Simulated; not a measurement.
System: CdI2-type MgBr2, space group P-3m1 (No. 164), 3 atoms in the cell. The cell is scaled at fixed shape and fractional positions. At 26.23 Å³/atom, a = 3.810 Å, c = 6.260 Å (hexagonal axes). PBEsol, all-electron LAPW, no spin polarisation, no spin-orbit coupling, 8×8×5 k mesh, Fermi-Dirac smearing of 0.05 eV.

At 26.23 Å³/atom the lowest conduction levels at the points plotted lie 4.12 eV (Γ) and 5.35 eV (M) above the valence top at Γ.

How does each level move from 24.66 Å³/atom to 27.81 Å³/atom?

Γ falls by 0.50 eV and M falls by 0.21 eV. Straight lines against ln V have slopes of −4.1 eV at Γ and −1.8 eV at M. The lowest is the one at Γ, over the whole range, so among these points the gap stays direct.

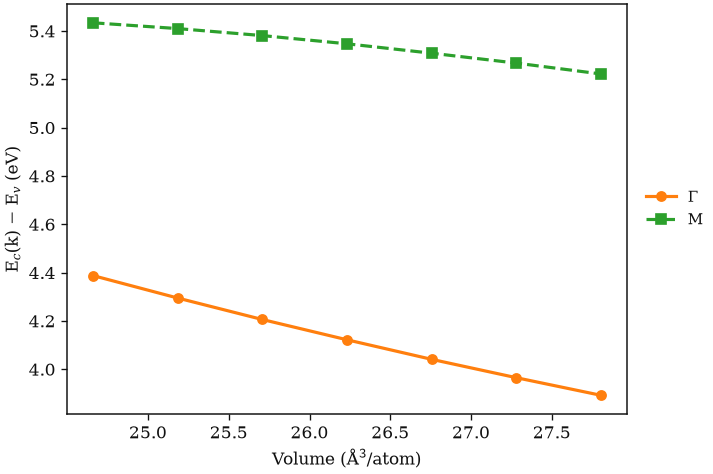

Lowest conduction level at each named k point, counted from the valence-band top at Γ.

| volume | Γ (eV) | M (eV) |
| --- | --- | --- |
| 24.66 Å³/atom | 4.39 | 5.43 |
| 25.18 Å³/atom | 4.29 | 5.41 |
| 25.71 Å³/atom | 4.21 | 5.38 |
| 26.23 Å³/atom | 4.12 | 5.35 |
| 26.76 Å³/atom | 4.04 | 5.31 |
| 27.28 Å³/atom | 3.96 | 5.27 |
| 27.81 Å³/atom | 3.89 | 5.22 |

The cell's inner coordinates are idealised or old. Spin-orbit coupling is left out, which matters for Br. LDA, GGA and most meta-GGA functionals understate gaps. This functional lacks dispersion, which binds the layers, so the pressure across them comes out too large. The mesh misses K and H, where a smaller gap can lie.

Run times: 6 timed runs behind this (PBEsol single point; inputs of 3 atoms) took 6.6 to 6.8 s of wall time each (median 6.7 s), on 2 threads of Arm Neoverse V2. Launch command: `dft run input.yaml --threads 2 --pin off --max-ram 8192MiB --backend cpu --events-out ev --progress --plain --runs-dir out`. The hosts were shared with other jobs. The program was a development build.
